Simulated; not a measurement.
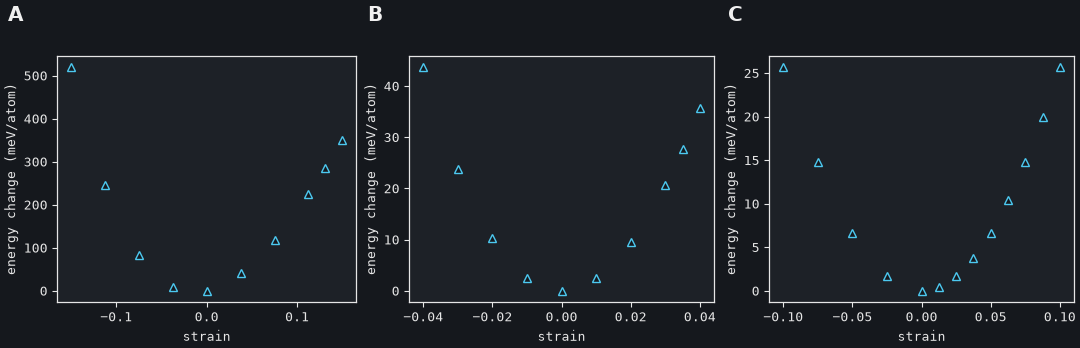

Each panel shows the energy change against strain for one of these solids: Ge, Imma (No. 74), 19.0 Å³/atom, strain pattern [0, 0, 0, 0, 0, 1]; MgO₂, R-3m (No. 166), 10.4 Å³/atom, strain pattern [1, 1, 0, 0, 0, 0]; ScAl₃, I4/mmm (No. 139), 17.4 Å³/atom, strain pattern [1, 1, 0, 0, 0, 0].

Method: homogeneous strain of a crystal along one Voigt pattern with engineering shear, fractional coordinates fixed, by plane-wave density functional theory with PAW datasets, free energies less that of the undisturbed cell, pressure positive in compression; scalar-relativistic. Level: PBEsol, no spin polarisation.

Which panel belongs to which solid?

A is MgO₂ (energy change from 0 meV/atom to 520 meV/atom); B is ScAl₃ (energy change from 0.00 meV/atom to 43.70 meV/atom); C is Ge (energy change from 0.00 meV/atom to 25.69 meV/atom).

For Ge, limits of the calculation: reference crystal is not relaxed.

For MgO₂, limits of the calculation: reference crystal is not relaxed.

Timing: 28 of the runs behind this (PBEsol single point; inputs of 2 to 4 atoms) needed 3.6 to 37 s of wall time each (median 21 s), on one thread of various AMD EPYC and Intel Xeon processors. The hosts were shared, so the times are rough. The program was a development build.
